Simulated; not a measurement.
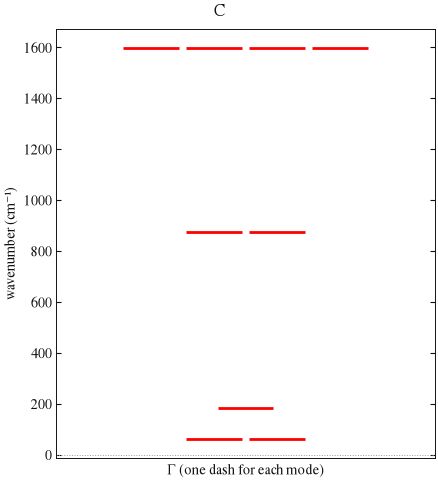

Plotted: zone-centre optical phonon frequencies (the three acoustic modes are left out) for C, space group P6_3/mmc (No. 194).

Starting cell:
```cif
data_structure
_symmetry_space_group_name_H-M 'P 1'
_symmetry_Int_Tables_number 1
_cell_length_a 2.4453
_cell_length_b 2.4453
_cell_length_c 6.1553
_cell_angle_alpha 90.000
_cell_angle_beta 90.000
_cell_angle_gamma 120.000
_cell_volume 31.87
loop_
_atom_site_label
_atom_site_type_symbol
_atom_site_fract_x
_atom_site_fract_y
_atom_site_fract_z
_atom_site_occupancy
C1 C 0.00000 0.00000 0.00250 1
C2 C 0.00000 0.00000 0.50250 1
C3 C 0.33333 0.66667 0.00250 1
C4 C 0.66667 0.33333 0.50250 1
```

Method: harmonic phonon frequencies at the zone centre with atoms at rest in the given cell, without the long-range term of polar modes, the three translations left out, imaginary frequencies are negative; plane waves with PAW datasets, Γ-centred k mesh. Level: LDA with D3(BJ), no spin polarisation.

```tsv
setting	value
wave cutoff	420 eV
k mesh	18×18×6
occupations	Fermi–Dirac
smearing width	0.15 eV
pressure	0 GPa
phonon method	linear response
```

This calculation gives: highest mode 1608.4 cm⁻¹ and lowest optical mode 62.5 cm⁻¹.

Now the level changes from LDA with D3(BJ) to PBEsol with D3(BJ), and the cell is that level's own (8.60 against 7.97 Å³/atom). Predict the effect.

The highest mode falls from 1608.4 to 1583.8 cm⁻¹ (−1.5 %) and the lowest optical mode falls from 62.5 to 45.1 cm⁻¹ (−28 %).

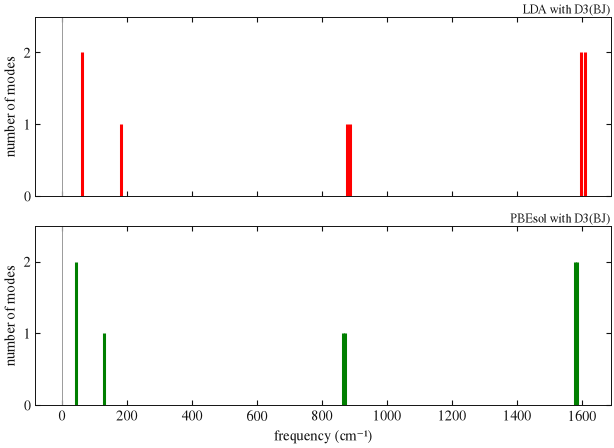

The two results together.

For LDA with D3(BJ), limits of the calculation: dispersion damping borrowed; metal sensitive to the k mesh; symmetry narrowed by fft grid.

For PBEsol with D3(BJ), limits of the calculation: metal sensitive to the k mesh; symmetry narrowed by fft grid.

Wall time of the runs: LDA+D3(BJ) phonon run, 76 s; PBEsol+D3(BJ) phonon run, 79 s. They ran on one thread of Arm Neoverse V1. Launch command: `dft run input.yaml --threads 1 --pin off --max-ram 3072MiB --backend cpu --events-out ev --progress --plain --runs-dir out`. The times give a sense of scale, and aren't a controlled comparison. The hosts were shared, so the times are rough. The program was a development build.
